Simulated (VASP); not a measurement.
**A series of single points on ScCu₂**

System: ScCu₂ (3 atoms in the cell).
Method: Kohn-Sham DFT of a periodic cell, PBE, VASP PAW PBE potentials, recommended, no spin polarisation (VASP 6.6.1).

The 7 runs differ only in the geometry, by an even scaling of the cell at fixed fractional positions. The structure derives from a Materials Project entry.

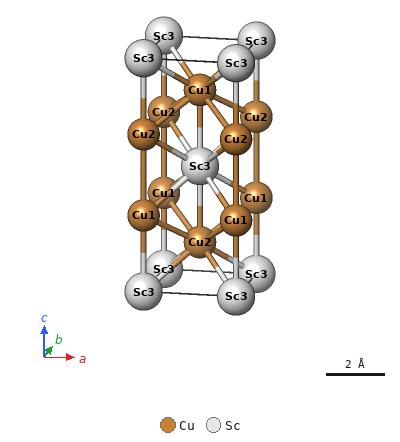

Figure 1. The structure of run 4 (ball-and-stick view of the cell 2 times as large as that of the calculation, set on its symmetry axes, seen slightly off an axis; atoms are numbered from 1 in the order of the input).

**INCAR of run 4**
```
ALGO = Normal
EDIFF = 1E-7
ENCUT = 520
GGA = PE
ISIF = 2
ISMEAR = -1
LASPH = T
LCHARG = T
LELF = T
LREAL = F
LVHAR = T
LWAVE = F
NBANDS = 24
NELM = 60
PREC = Accurate
SIGMA = 0.05
```

**KPOINTS of run 4**
```
k-points
0
Gamma
  11 11 11
```

**POSCAR of run 4**
```
ScCu2
1.0
   -1.6379322465      1.6379322465      4.1629146676
    1.6379322465     -1.6379322465      4.1629146676
    1.6379322465      1.6379322465     -4.1629146676
Cu Sc
2 1
Direct
    0.3261554400      0.3261554400      0.0000000000
    0.6738445600      0.6738445600      0.0000000000
    0.0000000000      0.0000000000      0.0000000000
```

Command:
```bash
cat potpaw_PBE.64/Cu/POTCAR potpaw_PBE.64/Sc_sv/POTCAR > POTCAR
mpirun -np 1 vasp_std > vasp.out
```

Lattice vectors (Å) and fractional positions of run 4:
```
  -1.637932    1.637932    4.162915
   1.637932   -1.637932    4.162915
   1.637932    1.637932   -4.162915
Cu  0.326155  0.326155  0.000000
Cu  0.673845  0.673845  0.000000
Sc  0.000000  0.000000  0.000000
```

Run 3 has the same physical settings and fractional positions; its lattice vectors (Å) are:
```
  -1.626939    1.626939    4.134975
   1.626939   -1.626939    4.134975
   1.626939    1.626939   -4.134975
```

**Results, with one run withheld**

```csv
run,volume per atom (Å³),"free energy per atom, from the lowest run given (meV)",pressure (GPa)
1,13.998,43.13,11.18
2,14.295,24.98,8.19
3,14.593,?,?
4,14.891,3.96,3.12
5,15.189,0.06,0.96
6,15.487,0.00,−1.00
7,15.785,3.38,−2.76
```

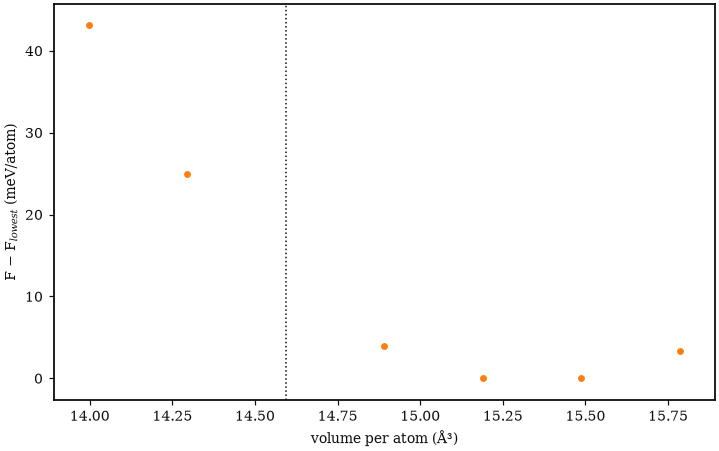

Figure 2. Free energy per atom of the runs given; the dotted line marks run 3.

What should run 3 give?

A cubic polynomial in V^(−2/3) (the Birch–Murnaghan form), fitted to the 6 runs given, misses them by at most 0.01 meV per atom. With x = V^(−2/3) − 0.16501 Å⁻², it reads F = 3.411 + 2520.9 x + 4.1736e+05 x² + 7.4894e+05 x³ (meV per atom). At run 3 it gives 12.09 meV per atom, and the run itself gives 12.10. The slope of the fit gives a pressure −dF/dV of 5.61 GPa there, and the run prints 5.51 GPa. The two needn't agree exactly: the fit is approximate, and the printed stress carries an error of its own. The fit has its minimum at 15.342 Å³ per atom, where V d²F/dV² gives 100 GPa. Cell shape and fractional positions are held, so this is the stiffness under even scaling; the relaxed bulk modulus wasn't computed.

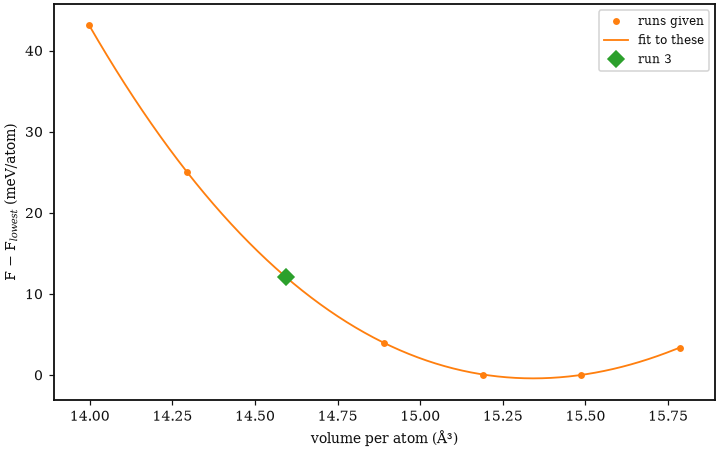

Figure 3. The fit and the withheld run.

**OSZICAR and lines of OUTCAR (run 3)**
```
N       E                     dE             d eps       ncg     rms          rms(c)
DAV:   1     0.265263833043E+03    0.26526E+03   -0.14228E+04  6200   0.197E+03
DAV:   2     0.486051749881E+00   -0.26478E+03   -0.25552E+03  6048   0.426E+02
DAV:   3    -0.170737835889E+02   -0.17560E+02   -0.16531E+02  8040   0.146E+02
DAV:   4    -0.173905520946E+02   -0.31677E+00   -0.31628E+00  8296   0.218E+01
DAV:   5    -0.173946861777E+02   -0.41341E-02   -0.41337E-02  8600   0.230E+00    0.160E+01
DAV:   6    -0.171239025978E+02    0.27078E+00   -0.31164E+01  6480   0.126E+02    0.104E+01
DAV:   7    -0.144761565685E+02    0.26477E+01   -0.89980E+00  8064   0.637E+01    0.133E+00
DAV:   8    -0.144737194572E+02    0.24371E-02   -0.48511E-01 10040   0.794E+00    0.155E+00
DAV:   9    -0.144449561086E+02    0.28763E-01   -0.12640E-01  8560   0.798E+00    0.404E-01
DAV:  10    -0.144398720699E+02    0.50840E-02   -0.11242E-02  9728   0.191E+00    0.107E-01
DAV:  11    -0.144397859621E+02    0.86108E-04   -0.50885E-04  9536   0.318E-01    0.343E-02
DAV:  12    -0.144397806294E+02    0.53327E-05   -0.10803E-04 10104   0.192E-01    0.148E-02
DAV:  13    -0.144397762209E+02    0.44085E-05   -0.20140E-05  9768   0.768E-02    0.204E-03
DAV:  14    -0.144397755763E+02    0.64464E-06   -0.63835E-07  8080   0.150E-02    0.242E-03
DAV:  15    -0.144397754227E+02    0.15362E-06   -0.27606E-07  6280   0.120E-02    0.492E-04
DAV:  16    -0.144397754312E+02   -0.85297E-08   -0.27127E-08  3264   0.278E-03
   1 F= -.14439775E+02 E0= -.14435151E+02  d E =-.924798E-02
[... from OUTCAR:]
  free energy    TOTEN  =       -14.43977543 eV
  energy without entropy =      -14.43052745  energy(sigma->0) =      -14.43515144
 E-fermi :   6.4555     XC(G=0): -11.8237     alpha+bet :-13.1806
  free  energy   TOTEN  =       -14.4397754312 eV
  energy  without entropy=      -14.4305274504  energy(sigma->0) =      -14.43515144
```

Wall time of the runs with 3 atoms in the input: PBE equation of state (6 runs), 98 s to 2.4 min each; PBE single point, 2.1 min. They ran on one MPI rank of Intel Xeon 6975P-C (Granite Rapids). Each time covers all that its run computed. The hosts were shared with other jobs, which can slow a run.
